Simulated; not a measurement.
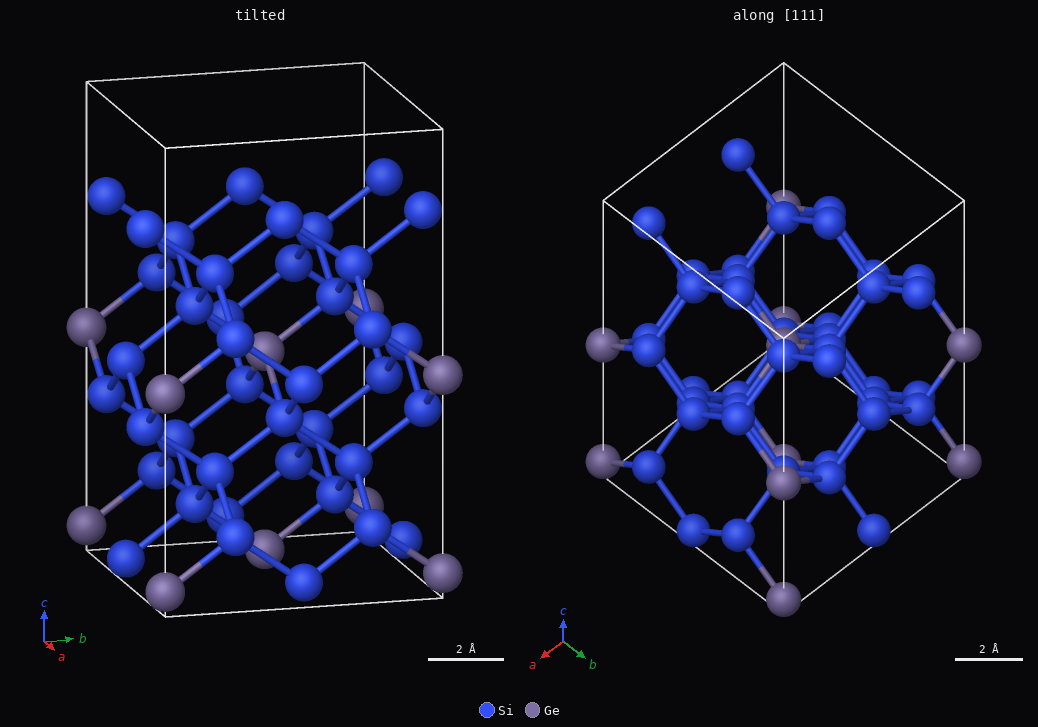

The figure gives a ball-and-stick picture of the atoms, viewed slightly off an axis and along [111]. The lines enclose the conventional unit cell; boundary atoms appear with their images.

State composition, symmetry and coordination.

- Formula: Si7Ge.
- The space group is Cmm2 (No. 35); the lattice is base-centred orthorhombic.
- One cell contains 28 Si, 4 Ge, 32 atoms in all.
- Ge takes two kinds of site: 2a with four Si in a tetrahedral arrangement at about 2.4 Å; 2a with two Si in a bent arrangement at about 2.4 Å.
- By contacts within bonding range, the coordination numbers are Si 2 to 4 (mean 3.6).
- The contacts within bonding distance build Si7Ge layers parallel to (001).

Its origin is a structure listed in the Materials Project. The crystal was then opened or pressed together across a cut. It was run through an electronic-structure code as a DFT input.

At this level of theory the run's own cell isn't at rest (forces up to 0.8 eV/Å), so its distances can differ from those at equilibrium, the more so the softer the solid.

Timing: the PBEsol single point behind this (16 atoms in its input) took 30 s of wall time on 2 threads of Intel Xeon Platinum 8175M (Skylake/Cascade Lake), with a peak memory of 0.86 GiB. The host was shared, and the program was a development build.
